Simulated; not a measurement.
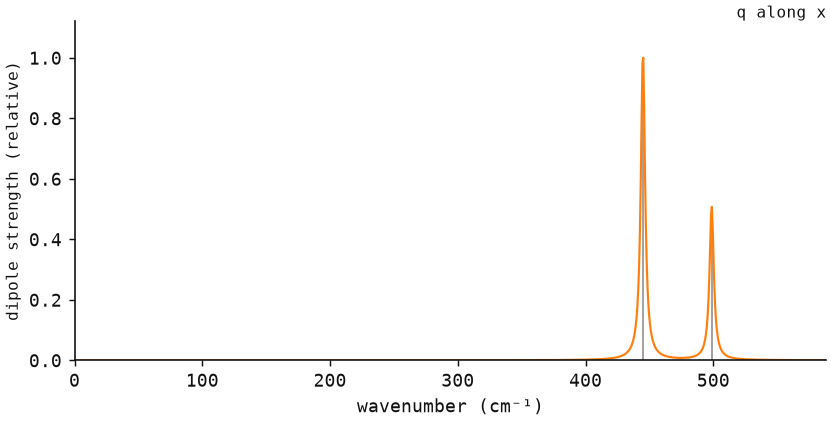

The figure shows the polar optical modes, transverse and longitudinal, approaching the zone centre along x. Lines are broadened by Lorentzians of 4 cm⁻¹ full width; the spectrum is scaled to its strongest line.

Computed with an electronic-structure code: optical phonons of an insulator on the approach to the zone centre along x, y and z with the field of polar modes, imaginary frequencies are negative; plane waves with PAW datasets. Level: PBEsol, no spin polarisation.

**For which of these solids was it computed?**
A. MgO, Fm-3m (No. 225), 9.4 Å³/atom
B. Al₃GaN₄, P-43m (No. 215), 10.7 Å³/atom
C. AlP, F-43m (No. 216), 20.1 Å³/atom

C, AlP: strongest line at 444.9, highest clear line at 498.7 cm⁻¹. The others give: MgO, strongest line at 381.6, highest clear line at 687.8 cm⁻¹; Al₃GaN₄, strongest line at 657.8, highest clear line at 846.2 cm⁻¹.

For AlP, limits of the calculation: response not fully shown to be converged on the k mesh.

Cost: 3 timed runs behind this (PBEsol phonon) took 8.7 s to 2.2 min of wall time each, on 1 to 2 threads of AMD EPYC (Zen 3) or Intel Xeon at 2.7 GHz. The hosts were shared, and the program was a development build.
